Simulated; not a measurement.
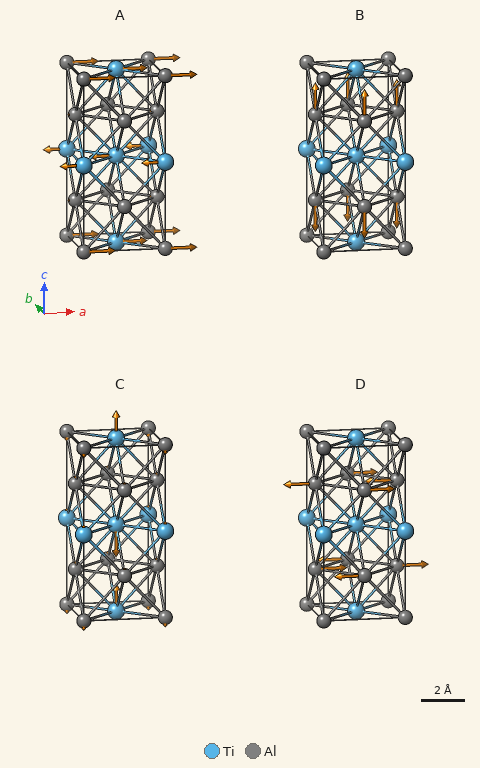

Four optical modes of a crystal of Ti3Al5 at the zone centre, in no order (one member of each degenerate set). The orange arrows give the relative displacements of the atoms. The picture is a ball-and-stick view of the cell of the calculation, seen slightly off an axis.

All numbers below come from DFT PBEsol, scalar-relativistic, plane waves, PAW. (plane-wave cutoff 420 eV; k-point mesh 12 × 12 × 4; occupations fermi dirac; smearing width 0.15 eV; no spin polarisation)

The frequencies depend somewhat on the k-mesh and the smearing.

Order them from the lowest to the highest frequency (imaginary ones first).

C (137 cm⁻¹), A (175 cm⁻¹), B (281 cm⁻¹), D (325 cm⁻¹). C, A₂u: The Ti (1d) and Al (1a) sublattices move against the Ti (1c) and Ti (1b) and Al (4i) sublattices, along c; the kinetic energy is shared as Ti 98 %, Al 2 %. A, E_u: The Al (1a) and Ti (1c) sublattices move against the Ti (1d) and Ti (1b) and Al (4i) sublattices, along a; the kinetic energy is shared as Ti 77 %, Al 23 %. B, A₁g: The Ti (1b) and Ti (1c) and Ti (1d) and Al (1a) atoms stay at rest; all motion is along c; atoms of one kind move against one another, with no net shift of their sublattice. D, E_g: The Ti (1b) and Ti (1c) and Ti (1d) and Al (1a) atoms stay at rest; all motion is along a; atoms of one kind move against one another, with no net shift of their sublattice. The crystal is metallic in this run.

Cost: the PBEsol phonon run behind this took 13 min (wall time) on 4 threads of AMD EPYC 9R45 (Zen 5), with a peak memory of 4.5 GiB. Command: `dft run input.yaml --threads 4 --pin off --max-ram 12288MiB --backend cpu --events-out ev --progress --plain --runs-dir out`. The host was shared with other jobs. The program was a development build.
